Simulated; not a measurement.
System: As (a slab or sheet, periodic in two directions).

Starting cell:
```
CELL_PARAMETERS angstrom
3.57162 0.00000 0.00000
-1.78581 3.09312 0.00000
0.00000 0.00000 28.57424
ATOMIC_POSITIONS crystal
As 0.33333 0.66667 0.47555
As 0.66667 0.33333 0.52445
```

Input of one of the runs behind the figure:
```
crystal:
  lattice:
    - [3.5716238352, 0.0, 0.0]
    - [-1.7858119176, 3.093116974, 0.0]
    - [0.0, 0.0, 28.5742411176]
  atoms:
    - { symbol: As, position: [0.3333333333, 0.6666666667, 0.4755450769] }
    - { symbol: As, position: [0.6666666667, 0.3333333333, 0.5244549231] }
  periodic: [true, true, false]
basis:
  ecutwfc: 420
kpoints:
  mp_grid: { grid: [9, 9, 1] }
  band_path:
    path:
      - [0, 0, 0]
      - [0.5, 0, 0]
      - [0.3333333333333, 0.3333333333333, 0]
      - [0, 0, 0]
    npoints: 8
hamiltonian:
  xc: pbe
  dispersion: d3bj
scf:
  occupations: { method: gaussian, width: 0.02 }
output:
  forces: true
  stress: true
  eigenvalues: true
  write_density: true
  write_potential: true
  elf: true
  volumetric_format: npy
efield:
  axis: 3
  amplitude: -0.2
```

Command:
```bash
dft run input.yaml --threads 1 --pin off --max-ram 3072MiB --backend cpu --events-out ev --progress --plain --runs-dir out
```

Method: a free-standing sheet in an external electric field along +c, atoms held, the sheet is isolated along c, plane waves with PAW datasets, Γ-centred k mesh. Level: PBE with D3(BJ), no spin polarisation.

wave cutoff 420 eV; k mesh 9×9×1; occupations Gaussian; smearing width 0.02 eV; cell kind slab; boundary isolated.

What does the calculation give for the energy change against field along the normal? The field along the normal takes the values −0.20, 0.00, 0.10, 0.20, 0.35 V/Å.

A parabola through the points at small field, E = −pF − αF²/2, gives a polarisability α of 0.24 e·Å²/V per cell and a dipole p of 0.000 e·Å, zero within the fit. Among the computed points the energy change is highest at 0.00 V/Å and falls on both sides, to −4.90 meV/cell at −0.20 V/Å and −15.03 meV/cell at 0.35 V/Å, as the field polarises the system.

```tsv
field along the normal (V/Å)	energy change (meV/cell)
-0.20	-4.90
0.00	0.00
0.10	-1.23
0.20	-4.90
0.35	-15.03
```

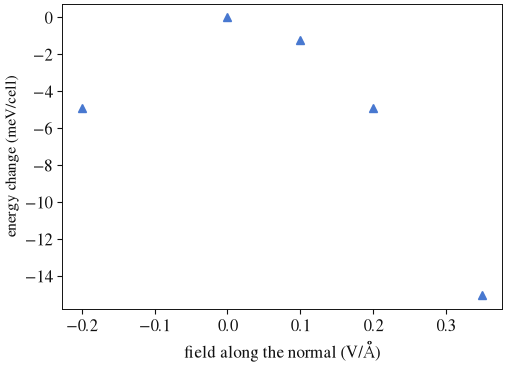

Caveats: odd k mesh can miss points on the zone edge; xc potential rough in thin density.

Time and hardware: 4 timed runs behind this (PBE+D3(BJ) single point; inputs of 2 atoms) took 13 to 14 s of wall time each, on one thread (processor not recorded). The program was a development build.
